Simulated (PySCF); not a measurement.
Run report: ZrS, charges calculation

System: ZrS (Fm-3m, 2 atoms in the cell).
Method: Kohn-Sham DFT of a periodic cell in Gaussian orbitals, PBE, ccecp-cc-pvdz/ccECP, no spin polarisation (PySCF 2.14.0).

The structure derives from an entry of the Crystallography Open Database.

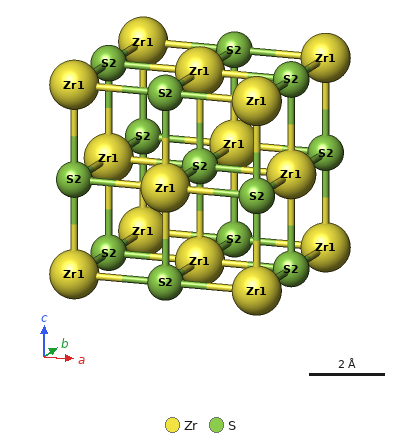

*The structure as given in the input (ball-and-stick view of the cell 4 times as large as that of the calculation, set on its symmetry axes, seen slightly off an axis; atoms are numbered from 1 in the order of the input).*

Near neighbours in the crystal (not all of them lie inside the picture): Zr has 6 S at 2.62 Å; S has 6 Zr at 2.62 Å.

The input:
```python
import json
import numpy as np
from pyscf.pbc import gto, scf, dft, df
from pyscf.pbc.tools import pyscf_ase
from ase import Atoms

atoms = Atoms(['Zr', 'S'],
              cell=[[0.0, 2.625, 2.625], [2.625, 0.0, 2.625], [2.625, 2.625, 0.0]],
              scaled_positions=[[0.0, 0.0, 0.0], [0.5, 0.5, 0.5]],
              pbc=True)
cell = pyscf_ase.cell_from_ase(atoms)
cell.basis = 'ccecp-cc-pvdz'
cell.ecp = 'ccecp'
cell.exp_to_discard = 0.1
cell.precision = 1e-08
cell.max_memory = 8400  # MB
cell.verbose = 4
cell.build()

res = {}
kpts = cell.make_kpts([2, 2, 2])
mf = dft.KRKS(cell, kpts, xc='pbe')
mf = mf.rs_density_fit()
mf.with_df._cderi_to_save = 'cderi.h5'
mf.with_df.build(j_only=False)
mf.conv_tol = 1e-07
mf.max_cycle = 60

mf.kernel()
res.update(converged=bool(mf.converged), e_tot=mf.e_tot, nelec=cell.nelectron, nao=cell.nao, mesh=list(map(int, cell.mesh)), a=cell.lattice_vectors().tolist(), coords=cell.atom_coords().tolist(),
           mo_energy=[np.real(x).tolist() for x in mf.mo_energy], mo_occ=[np.real(x).tolist() for x in mf.mo_occ])
res.update(kpts=cell.get_scaled_kpts(kpts).tolist())
res['parts'] = {k: float(np.real(v)) for k, v in mf.scf_summary.items() if np.isscalar(v)}
json.dump(res, open('results.json', 'w'))
if not mf.converged:
    raise SystemExit('SCF not converged')

print('levels (eV)')
for i, kp in enumerate(res['kpts'][:40]):
    print('k %7.4f %7.4f %7.4f  ' % tuple(kp), ' '.join('%.3f' % (x * 27.211386) for x in res['mo_energy'][i][:14]))

# Mulliken populations
dm, s = np.asarray(mf.make_rdm1()), np.asarray(mf.get_ovlp())
sites = cell.aoslice_by_atom()[:, 2:]
tot = np.einsum('kij,kji->i', dm, s).real / len(kpts)
res['mulliken'] = [cell.atom_charge(i) - tot[a0:a1].sum() for i, (a0, a1) in enumerate(sites)]
print('Mulliken charges', np.round(res['mulliken'], 5))
res['meta_lowdin'] = mf.mulliken_meta()[1].tolist()

# density on a uniform mesh
grids = dft.gen_grid.UniformGrids(cell)
grids.mesh = [21, 21, 21]
grids.build()
ni = dft.numint.KNumInt()
rho = [ni.get_rho(cell, x, grids, kpts) for x in [dm]]
np.save('rho.npy', np.reshape(rho, (-1, *grids.mesh)))
res['done'] = True
json.dump(res, open('results.json', 'w'))
```

Run on 4 threads of Arm Neoverse V1, 24 GiB of memory available, shared host.

Launched with:
```bash
OMP_NUM_THREADS=4 python -u run.py > log
```

Log:
```
Discarded 25 diffused primitive functions, 0 contracted functions

PySCF version 2.14.0

[INPUT] verbose = 4
[INPUT] num. atoms = 2
[INPUT] num. electrons = 18
[INPUT] charge = 0
[INPUT] spin (= nelec alpha-beta = 2S) = 0
[INPUT] symmetry False subgroup None
[INPUT] Mole.unit = angstrom
[INPUT] Symbol           X                Y                Z      unit          X                Y                Z       unit  Magmom
[INPUT]  1 Zr     0.000000000000   0.000000000000   0.000000000000 AA    0.000000000000   0.000000000000   0.000000000000 Bohr   0.0
[INPUT]  2 S      2.625000000000   2.625000000000   2.625000000000 AA    4.960531076983   4.960531076983   4.960531076983 Bohr   0.0

nuclear repulsion = -49.5005823729176
number of shells = 14
number of NR pGTOs = 288
number of NR cGTOs = 42
basis = ccecp-cc-pvdz
ecp = ccecp
lattice vectors  a1 [0.000000000, 4.960531077, 4.960531077]
                 a2 [4.960531077, 0.000000000, 4.960531077]
                 a3 [4.960531077, 4.960531077, 0.000000000]
dimension = 3
low_dim_ft_type = None
Cell volume = 244.126
exp_to_discard = 0.1
rcut = 24.15113480037239 (nimgs = [5 5 5])
precision = 1e-08
pseudo = None
ke_cutoff = 2678.993813893374
    = [165 165 165] mesh (4492125 PWs)
ETB for S: l = 0, exps = 0.270578 * 2^n , n = 0..6
ETB for S: l = 1, exps = 0.2833218892849615 * 2^n , n = 0..6
ETB for S: l = 2, exps = 0.296666 * 2^n , n = 0..5
ETB for S: l = 3, exps = 0.5444738810521584 * 2^n , n = 0..2
ETB for S: l = 4, exps = 0.999278 * 2^n , n = 0..0
ETB for Zr: l = 0, exps = 0.368176 * 2^n , n = 0..7
ETB for Zr: l = 1, exps = 0.27153845918396163 * 2^n , n = 0..7
ETB for Zr: l = 2, exps = 0.200266 * 2^n , n = 0..7
ETB for Zr: l = 3, exps = 0.20800930227275893 * 2^n , n = 0..7
ETB for Zr: l = 4, exps = 0.216052 * 2^n , n = 0..7
ETB for Zr: l = 5, exps = 0.37601120834358115 * 2^n , n = 0..3
ETB for Zr: l = 6, exps = 0.6544 * 2^n , n = 0..0

WARN: Even tempered Gaussians are generated as DF auxbasis for  S Zr

Drop primitive fitting functions with exponent < 0.1

******** <class 'pyscf.pbc.df.rsdf.RSGDF'> ********
cell num shells = 14, num cGTOs = 42, num pGTOs = 288
use_bvk = True
precision_R = 1e-10
precision_G = 1e-08
j2c_eig_always = False
omega = 0.3
ke_cutoff = 5.891662173257005
mesh_compact = [9 9 9] (729 PWs)
auxbasis = {'S': [[0, [np.float64(17.316992), 1]], [0, [np.float64(8.658496), 1]], [0, [np.float64(4.329248), 1]], [0, [np.float64(2.164624), 1]], [0, [np.float64(1.082312), 1]], [0, [np.float64(0.541156), 1]], [0, [np.float64(0.270578), 1]], [1, [np.float64(18.132600914237536), 1]], [1, [np.float64(9.066300457118768), 1]], [1, [np.float64(4.533150228559384), 1]], [1, [np.float64(2.266575114279692), 1]], [1, [np.float64(1.133287557139846), 1]], [1, [np.float64(0.566643778569923), 1]], [1, [np.float64(0.2833218892849615), 1]], [2, [np.float64(9.493312), 1]], [2, [np.float64(4.746656), 1]], [2, [np.float64(2.373328), 1]], [2, [np.float64(1.186664), 1]], [2, [np.float64(0.593332), 1]], [2, [np.float64(0.296666), 1]], [3, [np.float64(2.1778955242086337), 1]], [3, [np.float64(1.0889477621043169), 1]], [3, [np.float64(0.5444738810521584), 1]], [4, [np.float64(0.999278), 1]]], 'Zr': [[0, [np.float64(47.126528), 1]], [0, [np.float64(23.563264), 1]], [0, [np.float64(11.781632), 1]], [0, [np.float64(5.890816), 1]], [0, [np.float64(2.945408), 1]], [0, [np.float64(1.472704), 1]], [0, [np.float64(0.736352), 1]], [0, [np.float64(0.368176), 1]], [1, [np.float64(34.75692277554709), 1]], [1, [np.float64(17.378461387773545), 1]], [1, [np.float64(8.689230693886772), 1]], [1, [np.float64(4.344615346943386), 1]], [1, [np.float64(2.172307673471693), 1]], [1, [np.float64(1.0861538367358465), 1]], [1, [np.float64(0.5430769183679233), 1]], [1, [np.float64(0.27153845918396163), 1]], [2, [np.float64(25.634048), 1]], [2, [np.float64(12.817024), 1]], [2, [np.float64(6.408512), 1]], [2, [np.float64(3.204256), 1]], [2, [np.float64(1.602128), 1]], [2, [np.float64(0.801064), 1]], [2, [np.float64(0.400532), 1]], [2, [np.float64(0.200266), 1]], [3, [np.float64(26.625190690913143), 1]], [3, [np.float64(13.312595345456572), 1]], [3, [np.float64(6.656297672728286), 1]], [3, [np.float64(3.328148836364143), 1]], [3, [np.float64(1.6640744181820715), 1]], [3, [np.float64(0.8320372090910357), 1]], [3, [np.float64(0.41601860454551787), 1]], [3, [np.float64(0.20800930227275893), 1]], [4, [np.float64(27.654656), 1]], [4, [np.float64(13.827328), 1]], [4, [np.float64(6.913664), 1]], [4, [np.float64(3.456832), 1]], [4, [np.float64(1.728416), 1]], [4, [np.float64(0.864208), 1]], [4, [np.float64(0.432104), 1]], [4, [np.float64(0.216052), 1]], [5, [np.float64(3.008089666748649), 1]], [5, [np.float64(1.5040448333743246), 1]], [5, [np.float64(0.7520224166871623), 1]], [5, [np.float64(0.37601120834358115), 1]], [6, [np.float64(0.6544), 1]]]}
auxcell precision= 1e-14
auxcell rcut = 22.547063753031708
omega_j2c = 0.4
mesh_j2c = [13 13 13] (2197 PWs)
auxcell num shells = 69, num cGTOs = 345, num pGTOs = 345
exp_to_discard = 0.1
len(kpts) = 8

******** <class 'pyscf.pbc.dft.krks.KRKS'> ********
method = KRKS
initial guess = minao
damping factor = 0
level_shift factor = 0
DIIS = <class 'pyscf.scf.diis.CDIIS'>
diis_start_cycle = 1
diis_space = 8
diis_damp = 0
SCF conv_tol = 1e-07
SCF conv_tol_grad = None
SCF max_cycles = 60
direct_scf = True
direct_scf_tol = 1e-13

******** PBC SCF flags ********
N kpts = 8
Exchange divergence treatment (exxdiv) = ewald
    madelung (= occupied orbital energy shift) = 0.23106709760309008
    Total energy shift due to Ewald probe charge = -1/2 * Nelec*madelung = -2.07960387843
DF object = <pyscf.pbc.df.rsdf.RSGDF object>
XC functionals = pbe
small_rho_cutoff = 0
radial grids:
    Treutler-Ahlrichs [JCP 102, 346 (1995); DOI:10.1063/1.469408] (M4) radial grids

becke partition: Becke, JCP 88, 2547 (1988); DOI:10.1063/1.454033
pruning grids: <function nwchem_prune>
grids dens level: 3
symmetrized grids: False
atomic radii adjust function: <function treutler_atomic_radii_adjust>
Set gradient conv threshold to 0.000316228

******** <class 'pyscf.pbc.df.rsdf_builder._RSNucBuilder'> ********
mesh = [13 13 13] (2197 PWs)
ke_cutoff = 14.439291919258658
omega = 0.4667996486804634
exclude_d_aux = False
exclude_dd_block = True
j2c_eig_always = False
has_long_range = True
tot grids = 41080
cell vol = 244.126272  sum(weights) = 244.287054
nelec by numeric integration = 18.00056397181218
init E= -50.1917088664189
  HOMO = 0.53652607225  LUMO = 0.580828368157  gap/eV = 1.20553
nelec by numeric integration = 18.00132687720896
cycle= 1 E= -57.3217144324504  delta_E= -7.13  |g|= 0.48  |ddm|= 88.9
  HOMO = 0.529958495161  LUMO = 0.574575464557  gap/eV = 1.21409
nelec by numeric integration = 18.00118114637339
cycle= 2 E= -57.3192043875989  delta_E= 0.00251  |g|= 0.532  |ddm|= 1.39
  HOMO = 0.522630724705  LUMO = 0.565568642199  gap/eV = 1.16840
nelec by numeric integration = 18.001235531037903
cycle= 3 E= -57.330054031577  delta_E= -0.0108  |g|= 0.0849  |ddm|= 0.714
  HOMO = 0.525826175457  LUMO = 0.569357596722  gap/eV = 1.18455
nelec by numeric integration = 18.001245274953835
cycle= 4 E= -57.3302824343531  delta_E= -0.000228  |g|= 0.0034  |ddm|= 0.135
  HOMO = 0.525760365921  LUMO = 0.569283972047  gap/eV = 1.18434
nelec by numeric integration = 18.001244747787105
cycle= 5 E= -57.3302828051911  delta_E= -3.71e-07  |g|= 0.0011  |ddm|= 0.00632
  HOMO = 0.525757502154  LUMO = 0.569280765997  gap/eV = 1.18433
nelec by numeric integration = 18.0012447264296
cycle= 6 E= -57.3302828430393  delta_E= -3.78e-08  |g|= 3.3e-05  |ddm|= 0.00102
  HOMO = 0.525755441435  LUMO = 0.56927840594  gap/eV = 1.18432
```

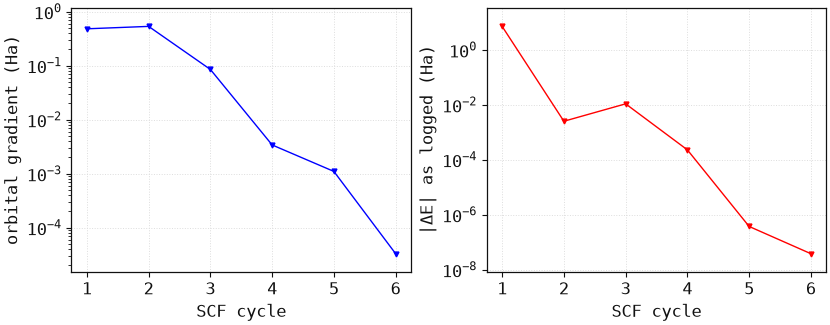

*Convergence of the self-consistent field: orbital gradient and size of the energy change against the SCF cycle.*

The residual falls almost steadily, with no more than small rises.

```
nelec by numeric integration = 18.00124472241231
Extra cycle  E= -57.3302828430568  delta_E= -1.74e-11  |g|= 2.69e-05  |ddm|= 0.0001
converged SCF energy = -57.3302828430568
levels (eV)
k  0.0000  0.0000  0.0000   -35.328 -13.511 -13.511 -13.511 -0.906 11.559 11.559 11.559 13.592 13.592 13.592 14.307 14.307 20.230
k -0.0000 -0.0000  0.5000   -35.304 -13.839 -13.541 -13.541 0.596 6.905 9.015 9.015 16.376 16.376 16.766 17.537 20.695 20.695
k  0.0000  0.5000 -0.0000   -35.304 -13.839 -13.541 -13.541 0.596 6.905 9.015 9.015 16.376 16.376 16.766 17.537 20.695 20.695
k  0.0000  0.5000  0.5000   -35.295 -13.770 -13.613 -13.613 -0.090 8.679 10.555 10.555 11.475 15.491 17.217 17.217 18.017 18.862
k  0.5000  0.0000  0.0000   -35.304 -13.839 -13.541 -13.541 0.596 6.905 9.015 9.015 16.376 16.376 16.766 17.537 20.695 20.695
k  0.5000  0.0000  0.5000   -35.295 -13.770 -13.613 -13.613 -0.090 8.679 10.555 10.555 11.475 15.491 17.217 17.217 18.017 18.862
k  0.5000  0.5000  0.0000   -35.295 -13.770 -13.613 -13.613 -0.090 8.679 10.555 10.555 11.475 15.491 17.217 17.217 18.017 18.862
k  0.5000  0.5000  0.5000   -35.304 -13.839 -13.541 -13.541 0.596 6.904 9.015 9.015 16.376 16.376 16.766 17.537 20.695 20.695
Mulliken charges [ 0.27123 -0.27123]
 ** Mulliken pop on meta-lowdin orthogonal AOs **
 ** Mulliken pop  **
pop of  0 Zr 4s           1.85197
pop of  0 Zr 5s           0.29167
pop of  0 Zr 6s           0.15466
pop of  0 Zr 4px          1.57068
pop of  0 Zr 4py          1.43323
pop of  0 Zr 4pz          1.43323
pop of  0 Zr 5px          0.01348
pop of  0 Zr 5py          0.50469
pop of  0 Zr 5pz          0.50469
pop of  0 Zr 6px          0.37590
pop of  0 Zr 6py          0.05976
pop of  0 Zr 6pz          0.05976
pop of  0 Zr 4dxy         0.09374
pop of  0 Zr 4dyz         0.23203
pop of  0 Zr 4dz^2        0.09374
pop of  0 Zr 4dxz         0.22965
pop of  0 Zr 4dx2-y2      0.63563
pop of  0 Zr 5dxy         0.38604
pop of  0 Zr 5dyz         0.08685
pop of  0 Zr 5dz^2        0.38604
pop of  0 Zr 5dxz         0.09148
pop of  0 Zr 5dx2-y2      0.00610
pop of  0 Zr 4f-3         0.00571
pop of  0 Zr 4f-2         0.00065
pop of  0 Zr 4f-1         0.00593
pop of  0 Zr 4f+0         0.00760
pop of  0 Zr 4f+1         0.00593
pop of  0 Zr 4f+2         0.00301
pop of  0 Zr 4f+3         0.00571
pop of  1 S 3s            1.89338
pop of  1 S 4s            0.00873
pop of  1 S 3px           1.73521
pop of  1 S 3py           1.73521
pop of  1 S 3pz           1.77230
pop of  1 S 4px           0.02197
pop of  1 S 4py           0.02197
pop of  1 S 4pz           0.03728
pop of  1 S 3dxy          0.00873
pop of  1 S 3dyz          0.05323
pop of  1 S 3dz^2         0.06502
pop of  1 S 3dxz          0.05323
pop of  1 S 3dx2-y2       0.06418
 ** Mulliken atomic charges  **
charge of    0Zr =      1.47045
charge of    1S =     -1.47045
```

Results in brief:

```csv
quantity,value
outcome,converged
space group (tolerance 0.01 Å),Fm-3m (225)
electrons treated,18
free energy,−1560.0365 eV
total energy,−1560.0365 eV
Fermi energy,14.307 eV
gap on the k-point mesh,none (metallic)
wall time,9.1 min (CPU time 36 min)
peak memory,1.1 GiB
```

Notes:

The settings depart from the standard set-up of this series, which can bear on the numbers. Notes on the run: Even tempered Gaussians are generated as DF auxbasis for  S Zr. Points of doubt noted for this run: coarse mesh; diffuse functions discarded in a metal; metal without smearing.
